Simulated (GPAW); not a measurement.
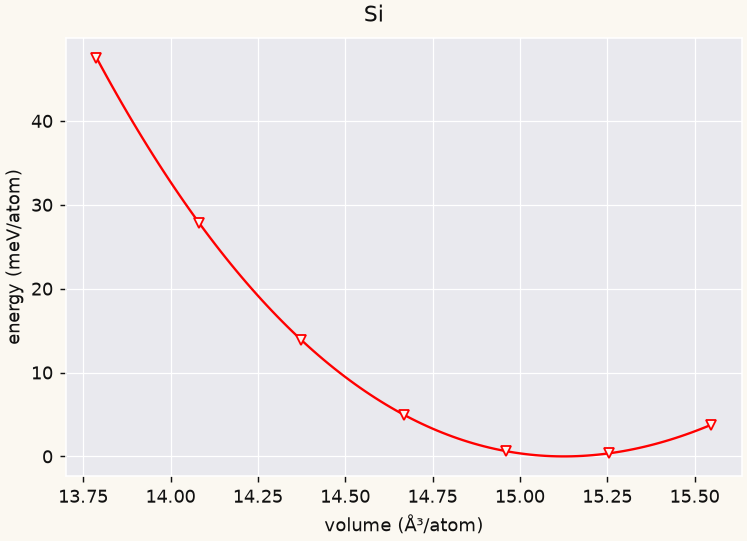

The figure shows the energy against volume for Si, space group P6/mmm (No. 191).

The given structure:
```yaml
crystal:
  lattice:
    - [2.62054, 0.00000, 0.00000]
    - [-1.31027, 2.26946, 0.00000]
    - [0.00000, 0.00000, 2.46635]
  atoms:
    - { symbol: Si, position: [0.00000, 0.00000, 0.00000] }
```

How it was computed, with GPAW 26.7.0: PAW DFT in plane waves, on a grid or in atomic orbitals, no spin polarisation; energies at scaled volumes of the given cell, shape and fractions fixed, counted from the fit's minimum, third-order Birch-Murnaghan fit. Level: PBE.

```
         setting                                 value
          k mesh                              12×12×11
     occupations                           Fermi–Dirac
  smearing width                               0.05 eV
      potentials  GPAW PAW data sets (gpaw data 1.2.1)
     wave cutoff                                600 eV
program settings                              basis pw
```

This calculation gives: equilibrium volume 15.13 Å³/atom and bulk modulus 108 GPa.

Now the level changes from PBE to r2SCAN. How do these quantities change?

The equilibrium volume falls from 15.13 to 14.97 Å³/atom (−1.1 %) and the bulk modulus rises from 108 to 113 GPa (+4.6 %).

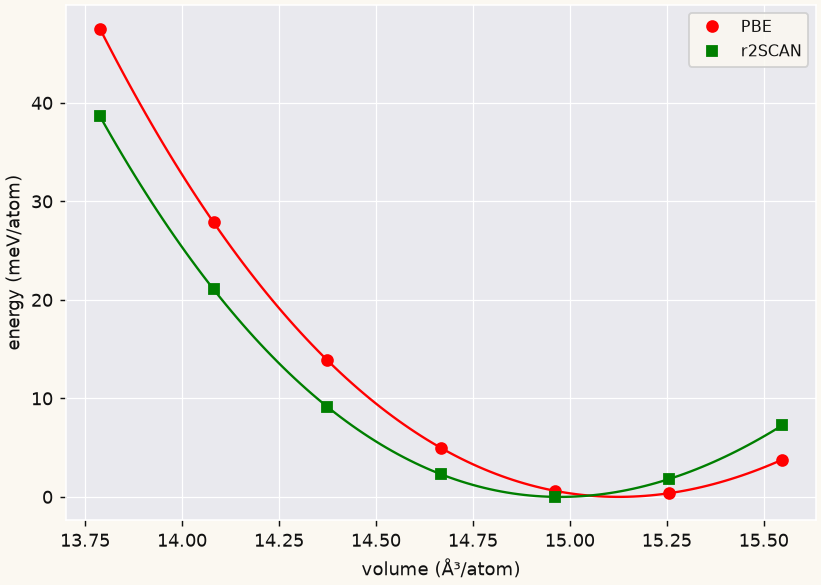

The two results together.

For PBE, limits of the calculation: the atomic fractions, and in a volume scan the shape, are frozen while scaling, which makes layered, chain and framework solids too stiff.

For r2SCAN, limits of the calculation: the atomic fractions, and in a volume scan the shape, are frozen while scaling, which makes layered, chain and framework solids too stiff.

V0 and the bulk modulus come from third-order Birch–Murnaghan fits.

Wall times: PBE equation of state, 44 s on one thread of AMD EPYC 7B13 (Zen 3); r2SCAN equation of state, 67 s on 4 MPI ranks of Arm Neoverse V1. The times give a sense of scale, and aren't a controlled comparison. The hosts were shared, so the times are rough.
